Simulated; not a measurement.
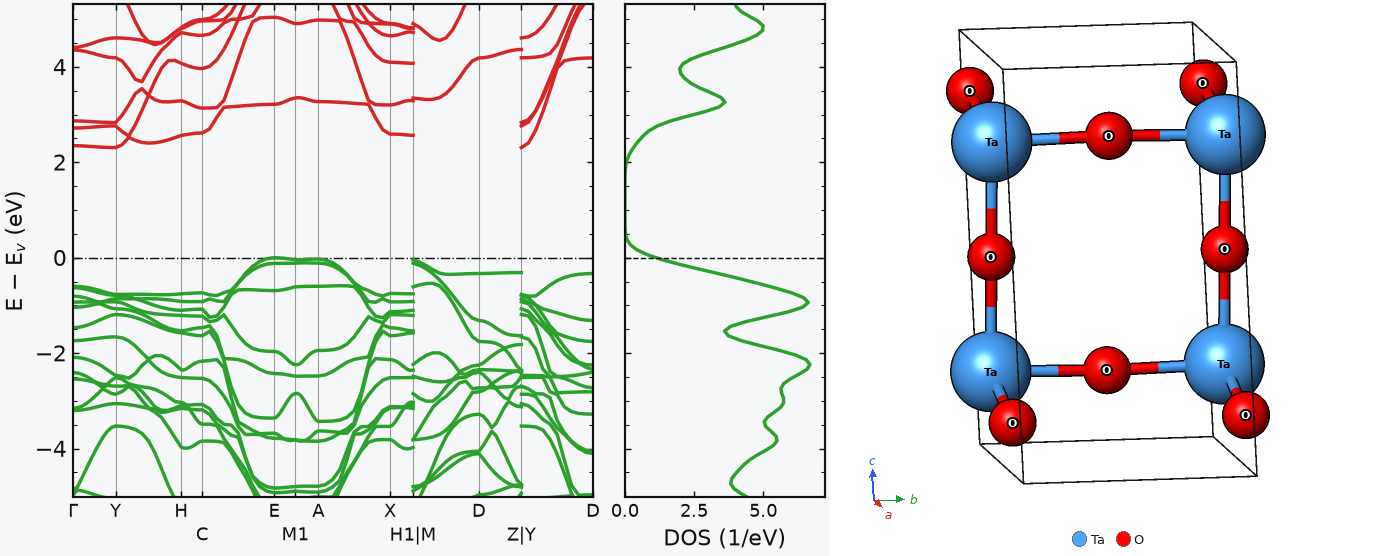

Band structure and density of states, beside the structure. Energies are counted from the top of the valence band. The DOS curve is built from the levels of the k mesh with Gaussians 0.55 eV wide, which also blur the band edges; ripples of that width can come from the mesh.

Input of the run:

```yaml
crystal:
  lattice:
    - [3.8414080139, 0.0, 0.0]
    - [0.0, 3.86271575, 0.0]
    - [-1.8189421445, 0.0, 6.5289594201]
  atoms:
    - { symbol: Ta, position: [0.35046927, 0.0, 0.20868547] }
    - { symbol: Ta, position: [0.64953073, 0.0, 0.79131453] }
    - { symbol: O, position: [0.5, 0.0, 0.5] }
    - { symbol: O, position: [0.81023943, 0.0, 0.12937875] }
    - { symbol: O, position: [0.18976057, 0.0, 0.87062125] }
    - { symbol: O, position: [0.3378757, 0.5, 0.20167071] }
    - { symbol: O, position: [0.6621243, 0.5, 0.79832929] }
hamiltonian:
  xc: blyp
  pseudopotentials: { kind: paw }
kpoints:
  mp_grid: { grid: [7, 7, 4] }
  band_path:
    path:
      - [[0.0, 0.0, 0.0], [0.0, 0.0, 0.5], [-0.4568498656, 0.0, 0.7163226273], [-0.5, 0.0, 0.5], [-0.5, 0.5, 0.5], [-0.5431501344, 0.5, 0.2836773727], [-0.5, 0.5, 0.0], [-0.5, 0.0, 0.0], [-0.5431501344, 0.0, 0.2836773727]]
      - [[-0.4568498656, 0.5, 0.7163226273], [0.0, 0.5, 0.5], [0.0, 0.5, 0.0]]
      - [[0.0, 0.0, 0.5], [0.0, 0.5, 0.5]]
    npoints: 10
scf:
  occupations: { method: fermi_dirac, width: 0.05 }
  n_extra_bands: 17
output:
  forces: true
  stress: true
  eigenvalues: true
  fatbands: false
```

System: Ta₂O₅, space group P2/m, 7 atoms in the cell.

Computed with an electronic-structure code: BLYP, built-in PAW, no spin polarisation, no spin-orbit coupling, 7×7×4 k mesh, 420 eV cutoff.

### Read off the fundamental gap and say whether it is direct.

A semiconductor. The gap along this path is 2.31 eV and indirect, from the valence-band top at E to the conduction-band bottom at Y; the smallest direct gap is 2.95 eV, at Γ. At Γ the lowest conduction band lies only 0.04 eV higher. At A the top valence band lies only 0.03 eV lower.

### What are the direct gaps at Y, Γ and E?

The direct gaps are 3.08 eV at Y, 2.95 eV at Γ and 3.21 eV at E.

Spin-orbit coupling is left out, which matters for Ta. The PAW data sets were made with another functional. LDA, GGA and most meta-GGA functionals understate gaps. The cell is at 9 GPa in this functional. The cell comes from a database of computed structures, and whether it is the stable form of this composition wasn't checked. In reduced coordinates of the cell that was run, Y is (0, 0, 0.5), H is (−0.457, 0, 0.716), C is (−0.5, 0, 0.5), E is (−0.5, 0.5, 0.5), M1 is (−0.543, 0.5, 0.284), A is (−0.5, 0.5, 0), X is (−0.5, 0, 0), H1 is (−0.543, 0, 0.284), M is (−0.457, 0.5, 0.716), D is (0, 0.5, 0.5) and Z is (0, 0.5, 0).

Time and hardware: the BLYP band structure behind this (7 atoms in its input) took 12 s on 4 threads of Arm Neoverse N1, with a peak memory of 0.51 GiB. Launch command: `dft run input.yaml --threads 4 --pin off --max-ram 11264MiB --backend cpu --events-out ev --progress --plain --runs-dir out`. The host was shared with other jobs. The program was a development build.
